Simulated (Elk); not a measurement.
# Energy of BiTe along an even scaling of the cell

System: BiTe (R-3m, 2 atoms in the cell).
Method: Kohn-Sham DFT of a periodic cell, PBEsol, APW+lo converged, no spin polarisation (Elk 11.2.3 (patched build)).

The 6 runs differ only in the geometry, by an even scaling of the cell at fixed fractional positions. The structure derives from a Materials Project entry.

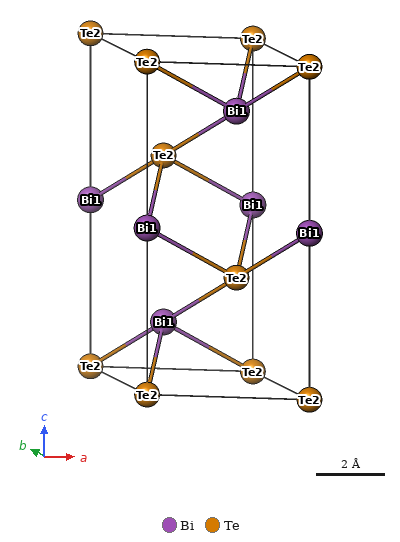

Figure 1. The structure of run 4 (ball-and-stick view of the cell 3 times as large as that of the calculation, set on its symmetry axes, seen slightly off an axis; atoms are numbered from 1 in the order of the input). An atom can appear more than once, as a periodic image.

**Input of run 4**
```
tasks
  0

xctype
  22

rgkmax
  10.0

gmaxvr
  20.0

lmaxapw
  10

lmaxo
  10

nrmtscf
  1.5

nxlo
  2

lorbcnd
  .true.

nempty
  8

epspot
  1e-06

epsengy
  1e-05

maxscl
  120

stype
  3

swidth
  0.001837466

tforce
  .true.

sppath
  './'

avec
  4.60857461820 2.66076179641 6.31028953401
  -4.60857461820 2.66076179641 6.31028953401
  0.00000000000 -5.32152359281 6.31028953401

atoms
  2
  'Bi.in'
  1
  0.5000000000 0.5000000000 0.5000000000   0.000 0.000 0.000
  'Te.in'
  1
  0.0000000000 0.0000000000 0.0000000000   0.000 0.000 0.000

ngridk
  7 7 7
```

Command:
```bash
OMP_NUM_THREADS=2 elk
```

Run 2 differs from it as follows:
```diff
-  4.60857461820 2.66076179641 6.31028953401
-  -4.60857461820 2.66076179641 6.31028953401
-  0.00000000000 -5.32152359281 6.31028953401
+  4.51637828587 2.60753221921 6.18404973131
+  -4.51637828587 2.60753221921 6.18404973131
+  0.00000000000 -5.21506443842 6.18404973131
```

**Results, with one run withheld**

| run | volume per atom (Å³) | free energy per atom, from the lowest run given (meV) |
| --- | --- | --- |
| 1 | 31.701 | 0.00 |
| 2 | 32.376 | ? |
| 3 | 33.050 | 2.13 |
| 4 | 34.399 | 21.11 |
| 5 | 35.074 | 35.79 |
| 6 | 35.748 | 53.42 |

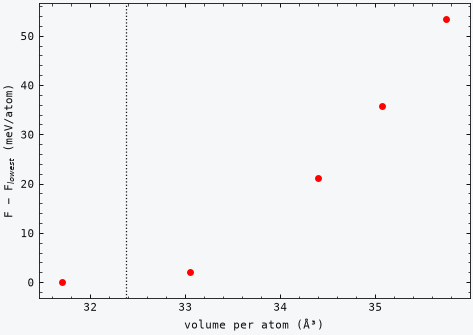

Figure 2. Free energy per atom of the runs given; the dotted line marks run 2.

Fit the runs given and predict run 2.

A cubic polynomial in V^(−2/3) (the Birch–Murnaghan form), fitted to the 5 runs given, misses them by at most 0.01 meV per atom. With x = V^(−2/3) − 0.09539 Å⁻², it reads F = 13.035 − 8501.5 x + 1.2362e+06 x² + 3.7338e+06 x³ (meV per atom). At run 2 it gives −1.29 meV per atom, and the run itself gives −1.33. The fit has its minimum at 32.212 Å³ per atom, where V d²F/dV² gives 55 GPa. Cell shape and fractional positions are held, so this is the stiffness under even scaling; the relaxed bulk modulus wasn't computed.

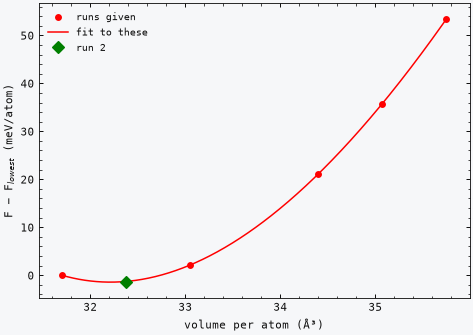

Figure 3. The fit and the withheld run.

**End of the output (run 2)**
```
[...]
 interstitial                :    4.000545002
 muffin-tins (core leakage)
  species : 1 (Bi)
   atom 1                    :    81.09586809     (  0.6712013353E-03)
  species : 2 (Te)
   atom 1                    :    49.90358691     (  0.4007993681E-03)
 total in muffin-tins        :    130.9994550
 total calculated charge     :    134.9989319
 total charge                :    135.0000000
 error                       :   0.1068081622E-02

┌──────────────────────────────┐
│ Self-consistent loop stopped │
└──────────────────────────────┘

Warning : core states of species 1 leak from the muffin-tin :   0.6712013353E-03

Warning : core states of species 2 leak from the muffin-tin :   0.4007993681E-03

Wrote STATE.OUT

Warning : forces can be off the total's slope at a low rgkmax or by a GGA

Forces :
 species :    1 (Bi)
  atom :    1
   Hellmann-Feynman          :     0.00000000    0.00000000    0.00000000
   IBS                       :     0.00000000    0.00000000   -0.00000000
   total force               :     0.00000000    0.00000000   -0.00000000
   total magnitude           :     0.00000000
 species :    2 (Te)
  atom :    1
   Hellmann-Feynman          :     0.00000000   -0.00000000   -0.00000000
   IBS                       :    -0.00000000    0.00000000    0.00000000
   total force               :    -0.00000000    0.00000000    0.00000000
   total magnitude           :     0.00000000
```

Warnings of the run: core states of species 1 leak from the muffin-tin; core states of species 2 leak from the muffin-tin; forces can be off the total's slope: 2 to 8 per cent in diamond at rgkmax 7 and under, 4e-4 Ha/bohr in iron by PBE: check them with a larger rgkmax. Spin–orbit coupling is left out, which matters for Bi.

Cost: 6 timed runs behind this (PBEsol equation of state; inputs of 2 atoms) took 83 to 91 s of wall time each (median 86 s), on 2 threads of Arm Neoverse V2. The hosts were shared, so the times are rough.
